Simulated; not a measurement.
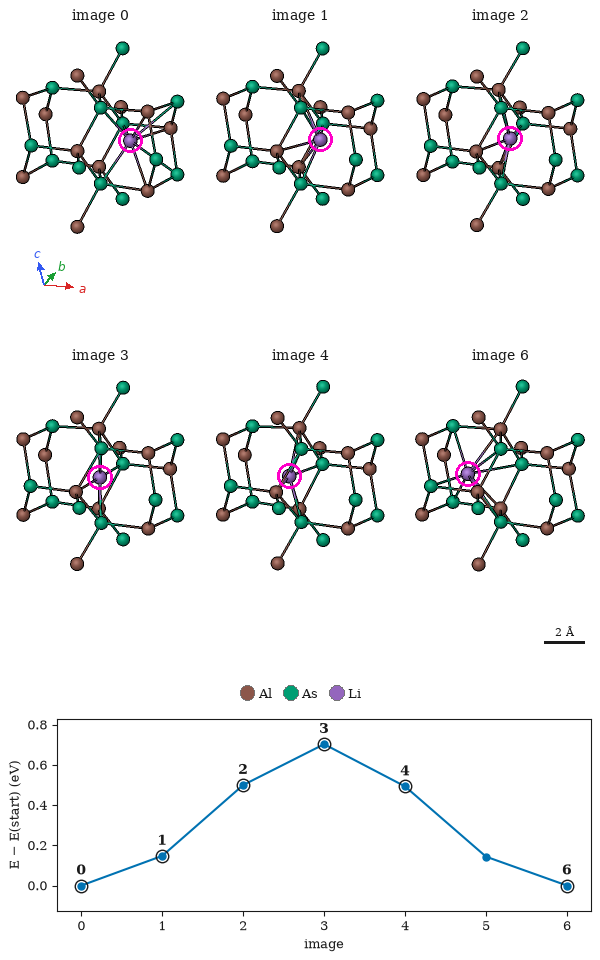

A search for the minimum-energy path of a defect cell of composition LiAl6As6 (cell charge +1) (13 atoms in the cell) by the nudged elastic band. Images are numbered from 0 (start) to 6 (end). The picture is a ball-and-stick view of the atoms within 5.3 Å of the middle of the path, seen slightly off an axis. The moving atom is ringed, with any periodic copies. Bonds to atoms that aren't drawn are left out.

All numbers below come from DFT PBE, scalar-relativistic, plane waves, PAW.

The input:
```yaml
crystal:
  lattice:
    - [0.0, 0.0, -6.6411715278]
    - [0.0, 7.0003498244, 0.0]
    - [6.0624807833, -3.5001749122, 0.0]
  atoms:
    - { symbol: Al, position: [1.0039149351, 0.3501156184, 1.0000063167] }
    - { symbol: Al, position: [1.0039234127, 0.6498806115, 0.6498822359] }
    - { symbol: Al, position: [1.0039088402, 5.9697e-06, 0.3501094647] }
    - { symbol: Al, position: [0.4963511165, 0.3324586981, 0.3324585602] }
    - { symbol: Al, position: [0.4963370624, 0.667537441, 0.9999983047] }
    - { symbol: Al, position: [0.4963286069, -1.606e-06, 0.6675406407] }
    - { symbol: As, position: [0.6255623639, 0.3351977437, 0.9999958055] }
    - { symbol: As, position: [0.6255630153, 0.6647970013, 0.6647962359] }
    - { symbol: As, position: [0.6255572324, -3.5324e-06, 0.3352020147] }
    - { symbol: As, position: [0.123833009, 0.3220801536, 0.3220796226] }
    - { symbol: As, position: [0.1238149055, 0.6779201041, 1.0000016953] }
    - { symbol: As, position: [0.1238057855, 1.606e-06, 0.6779155687] }
    - { symbol: Li, position: [0.8042124048, -3.80489e-05, -4.65047e-05] }
total_charge: 1
basis:
  ecutwfc: 420
  xc_grid: 2
kpoints:
  mp_grid: { grid: [2, 3, 3], shift: [0.5, 0.0, 0.0] }
hamiltonian:
  xc: pbe
scf:
  occupations: { method: gaussian, width: 0.02 }
output:
  forces: true
neb:
  images: 5
  f_tol: 0.05
  max_iterations: 70
  order_check: false
  final_atoms:
    - { symbol: Al, position: [0.9963511165, 0.3324585602, 0.9999998621] }
    - { symbol: Al, position: [0.9963286069, 0.6675406407, 0.6675422467] }
    - { symbol: Al, position: [0.9963370624, -1.6953e-06, 0.3324608637] }
    - { symbol: Al, position: [0.5039088402, 0.3501094647, 0.350103495] }
    - { symbol: Al, position: [0.5039234127, 0.6498822359, 1.0000016243] }
    - { symbol: Al, position: [0.5039149351, 6.3167e-06, 0.6498906983] }
    - { symbol: As, position: [0.623833009, 0.3220796226, 0.9999994691] }
    - { symbol: As, position: [0.6238057855, 0.6779155687, 0.6779139627] }
    - { symbol: As, position: [0.6238149055, 1.6953e-06, 0.3220815912] }
    - { symbol: As, position: [0.1255572324, 0.3352020147, 0.3352055471] }
    - { symbol: As, position: [0.1255630153, 0.6647962359, 0.9999992346] }
    - { symbol: As, position: [0.1255623639, -4.1945e-06, 0.6647980617] }
    - { symbol: Li, position: [0.3042124048, -4.65047e-05, -8.4558e-06] }
```

Launched with:
```bash
dft run input.yaml --threads 4 --pin off --max-ram 8192MiB --backend cpu --events-out ev --progress --plain --runs-dir out
```

### Read off the barrier and say what moves.

The barrier is about 0.70 eV in both directions, with image 3 at the top; the ends have the same energy. The Li atom travels furthest, 3.32 Å from end to end, along −a, on a straight line. At the highest image its nearest neighbour (As) is 2.35 Å away, against 2.63 Å at the start, and the surrounding atoms stand up to 0.10 Å off the mean of their end positions. The band converged in 3 iterations. The largest component of the band force went from 1 to 0.033 eV/Å. The climbing image converged on the top of the path. Its curvatures weren't checked.

Limits of the set-up: the periodic images lie only 6.6 Å apart, so the values are limited by the cell's size; the cell is charged, on a uniform background, and energies carry no finite-size correction.

The run took 96 s on 4 threads of Arm Neoverse V2, on a shared host, peak memory 1.5 GiB.
